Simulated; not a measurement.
Take the following structure.

```yaml
crystal:
  lattice:
    - [2.42597, 0.00000, 0.00000]
    - [-1.21298, 2.10095, 0.00000]
    - [0.00000, 0.00000, 3.07333]
  atoms:
    - { symbol: C, position: [0.33333, 0.66667, 0.00000] }
    - { symbol: C, position: [0.66667, 0.33333, 0.00000] }
```

Describe what this structure looks like.

The element is carbon. The space group is P6/mmm (No. 191); the lattice is primitive hexagonal. The cell holds two atoms. C sits among three C in a trigonal planar arrangement at 1.40 Å. The contacts within bonding distance build C layers parallel to (001).

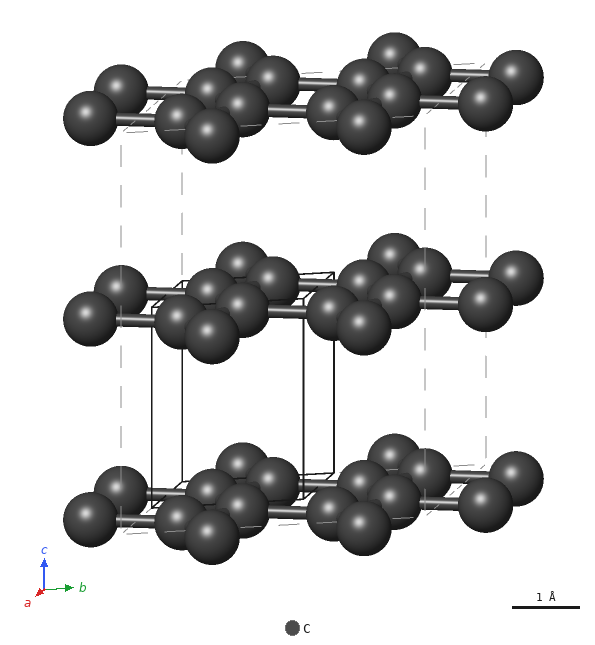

Ball-and-stick model, viewed slightly off an axis. A block of 2×2×2 cells is shown, with one conventional unit cell in solid outline. Bonds that leave the box are completed with the atoms at their other ends.

Starting structure: a structure listed in the Materials Project. It was relaxed with DFT LDA, scalar-relativistic, plane waves, PAW under a constraint or pressure on the cell, so some stress remains.

At this level of theory the cell isn't at rest (compressed, at 10 GPa), so its distances can differ from those at equilibrium, the more so the softer the solid.

The run behind this (2 atoms in its input) took 88 s of wall time on one thread of Intel Xeon at 2.5 GHz (Skylake/Cascade Lake), with a peak memory of 0.38 GiB. The command was `dft run input.yaml --threads 1 --pin off --max-ram 2560MiB --backend cpu --events-out ev --progress --plain --runs-dir out`. The host was shared, and the program was a development build.
